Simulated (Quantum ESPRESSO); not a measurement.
## Single-point calculation of AlGaP₂ (part 2 of 2)

The same run, continued: AlGaP₂ (4 atoms in the cell); Kohn-Sham DFT of a periodic cell, PBEsol, GBRV 1.5 PBEsol, no spin polarisation (Quantum ESPRESSO 7.5); cutoff 761.92 eV, 7×7×5 k-mesh, fermi-dirac of 0.05 eV. The structure derives from a Materials Project entry. The volume is scaled by 0.94.

Geometry of the input (Å; fractional positions):
```
3.7866  0.0000  0.0000
0.0000  3.7866  0.0000
0.0000  0.0000  5.3442
Ga 0.0000  0.0000  0.0000
P  0.5000  0.0000  0.7496
P  0.0000  0.5000  0.2504
Al 0.5000  0.5000  0.5000
```

The program's output, continued:
```
   -86.7531 -86.7515 -86.7515  -7.4908  -7.3793  -7.3793  -7.3221  -7.2840
    -5.3107  -3.0558   1.3700   4.5288   4.5288   6.0395   6.5463   6.5463
     8.4476   9.2564  10.6553  10.9173  11.7676  11.7676  15.0752  16.7418

          k = 0.0000 0.0000 0.2834 (  3672 PWs)   bands (ev):

   -86.7531 -86.7515 -86.7515  -7.4951  -7.3798  -7.3798  -7.3208  -7.2840
    -4.8436  -3.9396   2.7564   4.5438   4.9833   4.9833   5.7603   5.7603
     8.9086   9.7775  10.2556  11.3933  13.1397  13.1397  14.3931  14.9344

          k = 0.0000 0.1429 0.0000 (  3663 PWs)   bands (ev):

   -86.7531 -86.7515 -86.7515  -7.4812  -7.3910  -7.3785  -7.3191  -7.2872
    -5.3018  -2.5071   0.7560   3.5988   4.5128   5.7909   6.4634   6.9034
     8.7235   9.9051  10.6906  11.2108  11.3101  11.9478  15.2900  15.9767

          k = 0.0000 0.1429 0.1417 (  3663 PWs)   bands (ev):

   -86.7531 -86.7515 -86.7515  -7.4840  -7.3912  -7.3787  -7.3181  -7.2871
    -5.1378  -2.9808   1.3064   3.8767   4.6671   4.8755   6.5432   6.6726
     8.9131  10.0300  10.5350  11.4868  11.7780  12.4404  15.2494  15.4199

          k = 0.0000 0.1429 0.2834 (  3668 PWs)   bands (ev):

   -86.7531 -86.7515 -86.7515  -7.4882  -7.3916  -7.3792  -7.3167  -7.2871
    -4.6834  -3.8098   2.3451   3.6408   4.7435   5.1024   5.8306   5.8653
     9.4535  10.2781  11.0243  11.5881  12.6777  12.8103  13.6302  14.1967

          k = 0.0000 0.2857 0.0000 (  3671 PWs)   bands (ev):

   -86.7531 -86.7515 -86.7514  -7.4682  -7.4147  -7.3773  -7.3102  -7.2942
    -4.7937  -2.6137   0.9571   2.8567   4.0438   4.9232   5.3548   6.6596
     9.2435  10.8667  11.6061  11.7814  12.5825  13.0636  14.3856  15.1794

          k = 0.0000 0.2857 0.1417 (  3671 PWs)   bands (ev):

   -86.7531 -86.7515 -86.7514  -7.4710  -7.4147  -7.3775  -7.3091  -7.2941
    -4.6449  -2.8918   0.9634   3.1354   3.5799   5.0555   6.0653   6.4557
     9.4137   9.9825  11.7974  11.9981  12.6070  13.7125  14.0222  14.1017

          k = 0.0000 0.2857 0.2834 (  3678 PWs)   bands (ev):

   -86.7531 -86.7515 -86.7514  -7.4752  -7.4148  -7.3779  -7.3073  -7.2941
    -4.2425  -3.4909   1.2639   2.1676   4.8519   5.4190   5.9789   6.0658
     9.5559  10.1856  11.6604  11.9144  12.0804  12.9472  13.6278  14.4023

          k = 0.0000 0.4286 0.0000 (  3673 PWs)   bands (ev):

   -86.7531 -86.7515 -86.7514  -7.4629  -7.4281  -7.3763  -7.3024  -7.2997
    -4.0416  -3.1433   1.3248   2.6150   3.1623   4.1227   5.5238   6.1673
    10.0034  10.7505  12.4530  12.5321  13.1237  13.5615  13.7344  13.7870

          k = 0.0000 0.4286 0.1417 (  3661 PWs)   bands (ev):

   -86.7531 -86.7515 -86.7514  -7.4654  -7.4282  -7.3765  -7.3012  -7.2997
    -3.9388  -3.1587   0.8402   1.8538   4.0418   5.0125   5.6032   6.1366
     9.9693  10.3696  11.8120  12.0250  12.1593  12.7954  14.5077  15.1968

          k = 0.0000 0.4286 0.2834 (  3667 PWs)   bands (ev):

   -86.7531 -86.7515 -86.7514  -7.4695  -7.4284  -7.3769  -7.2996  -7.2994
    -3.7045  -3.2539   0.4301   1.0729   5.4089   5.7947   5.9733   6.0244
     9.0984  10.0962  11.3959  11.5847  11.8058  12.0387  15.1543  15.4212

          k = 0.1429 0.1429 0.0000 (  3662 PWs)   bands (ev):

   -86.7531 -86.7515 -86.7515  -7.4747  -7.3971  -7.3812  -7.3160  -7.2906
    -5.1270  -2.4747   0.8316   3.6777   3.8206   5.4039   6.1960   6.2110
     9.8192  10.1474  10.4640  11.4554  12.3006  12.3322  14.3750  15.3390

          k = 0.1429 0.1429 0.1417 (  3669 PWs)   bands (ev):

   -86.7531 -86.7515 -86.7515  -7.4775  -7.3970  -7.3816  -7.3150  -7.2906
    -4.9668  -2.9026   1.2811   3.7073   4.2777   4.5631   5.7320   6.6611
     9.9401  10.4770  11.0444  11.2035  11.9705  12.7921  13.7932  14.6415

          k = 0.1429 0.1429 0.2834 (  3676 PWs)   bands (ev):

   -86.7531 -86.7515 -86.7515  -7.4817  -7.3970  -7.3823  -7.3135  -7.2905
    -4.5243  -3.6816   2.1618   3.3863   4.1221   4.8767   5.3072   6.3563
    10.2881  11.0518  11.3293  11.5925  12.2433  12.7721  12.8332  14.6747

          k = 0.1429 0.2857 0.0000 (  3667 PWs)   bands (ev):

   -86.7531 -86.7515 -86.7515  -7.4632  -7.4164  -7.3783  -7.3082  -7.2982
    -4.6245  -2.5388   0.9707   3.0046   3.9058   4.1879   5.3441   5.8901
    10.0412  10.4557  11.3781  12.5784  12.7764  13.2804  13.6439  14.1053

          k = 0.1429 0.2857 0.1417 (  3661 PWs)   bands (ev):

   -86.7531 -86.7515 -86.7515  -7.4659  -7.4164  -7.3786  -7.3072  -7.2982
    -4.4790  -2.7980   1.0169   3.1109   3.4340   4.5715   5.5338   5.9048
    10.1979  10.6654  11.5759  12.0202  12.6884  12.9065  13.2585  15.0676

          k = 0.1429 0.2857 0.2834 (  3663 PWs)   bands (ev):

   -86.7531 -86.7515 -86.7515  -7.4701  -7.4164  -7.3791  -7.3056  -7.2980
    -4.0863  -3.3660   1.3267   2.2355   4.0042   4.7692   5.5375   6.2111
    10.2405  10.9693  11.4067  11.8930  12.2601  13.3001  13.8650  14.0483

          k = 0.1429 0.4286 0.0000 (  3659 PWs)   bands (ev):

   -86.7531 -86.7515 -86.7515  -7.4603  -7.4272  -7.3748  -7.3043  -7.3009
    -3.8816  -3.0186   1.2605   2.5418   3.3025   4.2206   4.8148   5.4566
    10.5210  10.9027  11.5518  12.0403  12.2293  12.5345  14.3715  15.5423

          k = 0.1429 0.4286 0.1417 (  3656 PWs)   bands (ev):

   -86.7531 -86.7515 -86.7515  -7.4626  -7.4275  -7.3750  -7.3042  -7.2998
    -3.7811  -3.0353   0.8852   1.9113   3.8475   4.7913   5.0839   5.4634
     9.9755  10.6612  11.4995  11.8876  12.9496  13.2866  13.6721  14.4635

          k = 0.1429 0.4286 0.2834 (  3657 PWs)   bands (ev):

   -86.7531 -86.7515 -86.7515  -7.4664  -7.4280  -7.3753  -7.3041  -7.2981
    -3.5507  -3.1317   0.5294   1.2041   4.5292   5.0125   5.6316   5.7199
     9.7789  10.5417  11.3191  11.6526  12.3819  12.6077  14.7732  15.4280

          k = 0.2857 0.2857 0.0000 (  3652 PWs)   bands (ev):

   -86.7531 -86.7515 -86.7515  -7.4551  -7.4285  -7.3699  -7.3074  -7.3027
    -4.1397  -2.4465   0.8883   3.1334   3.3572   3.5824   5.1085   5.1119
     9.0502  10.3268  11.0497  12.0332  13.6191  13.6928  14.6434  14.6812

          k = 0.2857 0.2857 0.1417 (  3661 PWs)   bands (ev):

   -86.7531 -86.7515 -86.7515  -7.4576  -7.4288  -7.3701  -7.3073  -7.3018
    -4.0076  -2.6247   0.9684   2.7580   2.9405   4.5142   4.6186   5.3150
     9.7428  10.3265  11.0315  12.8296  13.0416  13.6643  14.3554  14.5223

          k = 0.2857 0.2857 0.2834 (  3652 PWs)   bands (ev):

   -86.7531 -86.7515 -86.7515  -7.4614  -7.4293  -7.3704  -7.3071  -7.3002
    -3.6571  -3.0564   1.2208   2.1250   3.0889   3.7321   5.4619   5.6275
     9.8875  10.9729  11.9093  12.4997  13.5173  13.7771  14.0022  14.2085

          k = 0.2857 0.4286 0.0000 (  3636 PWs)   bands (ev):

   -86.7531 -86.7515 -86.7515  -7.4549  -7.4368  -7.3595  -7.3145  -7.2972
    -3.4337  -2.7123   0.8825   2.1006   3.6856   4.0951   4.4380   4.6905
     9.0531   9.7617   9.9820  10.7970  14.1704  14.7709  15.9131  16.5739

          k = 0.2857 0.4286 0.1417 (  3651 PWs)   bands (ev):

   -86.7531 -86.7515 -86.7515  -7.4569  -7.4376  -7.3596  -7.3143  -7.2963
    -3.3430  -2.7291   0.8019   1.8816   3.2623   4.0743   4.7887   4.8822
     9.0915   9.5245  10.9831  11.9415  14.0144  14.3254  14.8885  15.3942

          k = 0.2857 0.4286 0.2834 (  3660 PWs)   bands (ev):

   -86.7531 -86.7515 -86.7515  -7.4600  -7.4390  -7.3597  -7.3140  -7.2948
    -3.1333  -2.8185   0.6796   1.5029   3.2688   3.7047   4.9298   5.0861
     9.8225  10.6887  11.7135  12.7187  13.0103  13.9075  14.4736  14.9649

          k = 0.4286 0.4286 0.0000 (  3614 PWs)   bands (ev):

   -86.7531 -86.7515 -86.7515  -7.4515  -7.4488  -7.3431  -7.3225  -7.2933
    -2.8445  -2.5164   0.3270   1.4340   4.1530   4.1810   4.4674   4.4796
     8.3600   8.7509   8.8209   9.7434  16.9664  17.2158  17.2725  17.3818

          k = 0.4286 0.4286 0.1417 (  3641 PWs)   bands (ev):

   -86.7531 -86.7515 -86.7515  -7.4530  -7.4500  -7.3431  -7.3222  -7.2925
    -2.7838  -2.5097   0.3894   1.4869   3.3917   4.0109   4.2315   4.5524
     8.7984   9.2313   9.8431  10.6817  15.2715  16.3385  16.4736  17.2164

          k = 0.4286 0.4286 0.2834 (  3653 PWs)   bands (ev):

   -86.7531 -86.7515 -86.7515  -7.4555  -7.4520  -7.3432  -7.3218  -7.2912
    -2.6528  -2.5280   0.4963   1.5771   2.9840   3.3042   4.0278   4.2562
    10.2294  10.9069  11.7027  12.4284  12.8864  13.9514  14.3086  15.2548

     the Fermi energy is     7.6550 ev

!    total energy              =    -452.75298607 Ry
     estimated scf accuracy    <          9.2E-11 Ry
     smearing contrib. (-TS)   =      -0.00000000 Ry
     internal energy E=F+TS    =    -452.75298607 Ry

     The total energy is F=E-TS. E is the sum of the following terms:
     one-electron contribution =    -443.91577928 Ry
     hartree contribution      =     233.81662760 Ry
     xc contribution           =     -64.17715230 Ry
     ewald contribution        =    -178.47668209 Ry

     convergence has been achieved in  11 iterations

     Computing stress (Cartesian axis) and pressure

     negative rho (up, down):  3.535E-07 0.000E+00
          total   stress  (Ry/bohr**3)                   (kbar)     P=       55.40
   0.00037665  -0.00000000   0.00000000           55.41       -0.00        0.00
  -0.00000000   0.00037665   0.00000000           -0.00       55.41        0.00
   0.00000000   0.00000000   0.00037645            0.00        0.00       55.38

=------------------------------------------------------------------------------=
   JOB DONE.
=------------------------------------------------------------------------------=
```

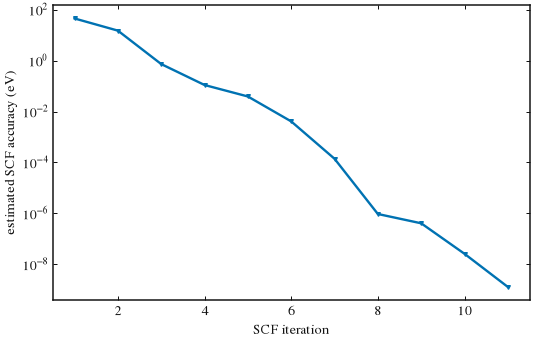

*Convergence of the self-consistent field: estimated SCF accuracy against the iteration.*

The field takes 11 iterations in all.

Key numbers:

| quantity | value |
| --- | --- |
| outcome | converged |
| space group (tolerance 0.01 Å) | P-4m2 (115) |
| electrons treated | 32 |
| free energy | −6160.0182 eV |
| Fermi energy | 7.655 eV |
| gap on the k-point mesh | 1.39 eV |
| pressure | 5.54 GPa |
| hardware | 2 threads of Intel Xeon @ 2.90GHz (Ice Lake), 128 GiB of memory available, shared host |
| wall time | 51 s (CPU time 99 s) |
| peak memory | 0.5 GiB |

Notes:

Notes on the run: negative rho. The cell is under a pressure of 5.5 GPa at this level, so it is not at its equilibrium volume.
